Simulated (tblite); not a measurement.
**Single-point calculation, with input and output: ZrSe2**

- system: ZrSe2 (P-3m1, 3 atoms in the cell)
- method: with the settings of its input (tblite 0.8.0)

The structure derives from an entry of the Crystallography Open Database. The geometry comes from this level: r2scan-rvv10. It belongs to a series of runs on one base structure; here: cluster = 4x4x3.

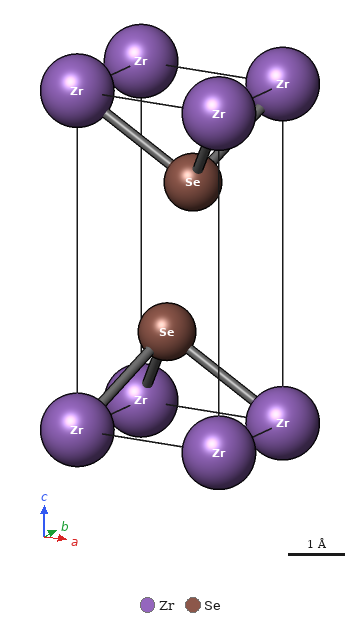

**Figure 1.** The structure (ball-and-stick view of the cell of the calculation, seen slightly off an axis). An atom can appear more than once, as a periodic image. Near neighbours in the periodic cell (some may lie outside the picture): Zr has 6 Se at 2.69 Å; Se has 3 Zr at 2.69 Å.

## Input file
```python
import json
from ase import Atoms
from ase.build import make_supercell
from ase.units import Bohr, GPa, Hartree
from tblite.interface import Calculator

atoms = Atoms(['Zr', 'Se', 'Se'],
              cell=[[3.7893855, 0.0, 0.0], [-1.89469275, 3.28170411, 0.0], [0.0, 0.0, 6.18067824]],
              scaled_positions=[[0.0, 0.0, 0.0], [0.333333333, 0.666666667, 0.253745326], [0.666666667, 0.333333333, 0.746254674]],
              pbc=True)
cluster = make_supercell(atoms, [[4, 0, 0], [0, 4, 0], [0, 0, 3]])
calc = Calculator('GFN1-xTB', cluster.numbers, cluster.positions / Bohr, lattice=cluster.cell[:] / Bohr, periodic=cluster.pbc)
calc.set('temperature', 0.02 / Hartree)
calc.set('max-iter', 150)
res = calc.singlepoint()
levels = res.get('orbital-energies') * Hartree
nv = round(res.get('orbital-occupations').sum() / 2)
cells = len(cluster) // len(atoms)
out = {'energy_per_cell': res.get('energy') * Hartree / cells, 'homo': levels[nv - 1], 'lumo': levels[nv],
       'stress': (-res.get('virial') * Hartree / cluster.get_volume() / GPa).tolist(), 'charges': res.get('charges')[:len(atoms)].tolist(), 'electrons': 2 * nv / cells}
json.dump(out, open('results.json', 'w'))
for key, value in out.items():
    print(key, value)
```

Hardware: 1 thread of AMD EPYC (Zen 5), 32 GiB of memory available, shared host.

Run as:
```bash
python run.py
```

## Log
```
------------------------------------------------------------
  cycle        total energy    energy error   density error
------------------------------------------------------------
      1     -376.4613633377  -3.7615684E+02   9.9622512E-01
      2     -30.46814490319   3.4599322E+02   2.8260597E+00
      3     -364.9231871048  -3.3445504E+02   8.3215319E-01
      4     -391.1805217219  -2.6257335E+01   3.6849243E-01
      5     -390.9568382028   2.2368352E-01   3.4608489E-01
      6     -394.8784159213  -3.9215777E+00   1.9085889E-01
      7     -396.3146592548  -1.4362433E+00   6.6162726E-02
      8     -396.4457711952  -1.3111194E-01   3.6536676E-02
      9     -396.4671060274  -2.1334832E-02   2.8916264E-02
     10     -396.5016549166  -3.4548889E-02   6.0227850E-03
     11     -396.5032039619  -1.5490453E-03   9.8233693E-04
     12     -396.5032649012  -6.0939303E-05   3.3524500E-05
     13     -396.5032649598  -5.8601813E-08   9.7468399E-06
------------------------------------------------------------

 total:                                  31.806 sec
energy_per_cell -224.77923755715275
homo -6.050425117106813
lumo -5.649547164266609
stress [[0.184609947027467, -0.0002044246734909644, 9.007611628310326e-06], [-0.00020442467349098076, 0.1843738321869222, 1.0731385881085919e-05], [9.00761162819323e-06, 1.0731385881028929e-05, -5.907174524308451]]
charges [0.7394458653544949, -0.3697592040053731, -0.3697760812671266]
electrons 16.0
```

## Summary

| quantity | value |
| --- | --- |
| outcome | converged |
| space group (tolerance 0.01 Å) | P-3m1 (164) |
| electrons treated | 16 |
| total energy | −224.7792 eV |
| band gap | 0.40 eV |
| pressure | −1.85 GPa |
| wall time | 32 s |
| peak memory | 0.32 GiB |

Settings chosen away from the usual ones: cluster = 4x4x3.
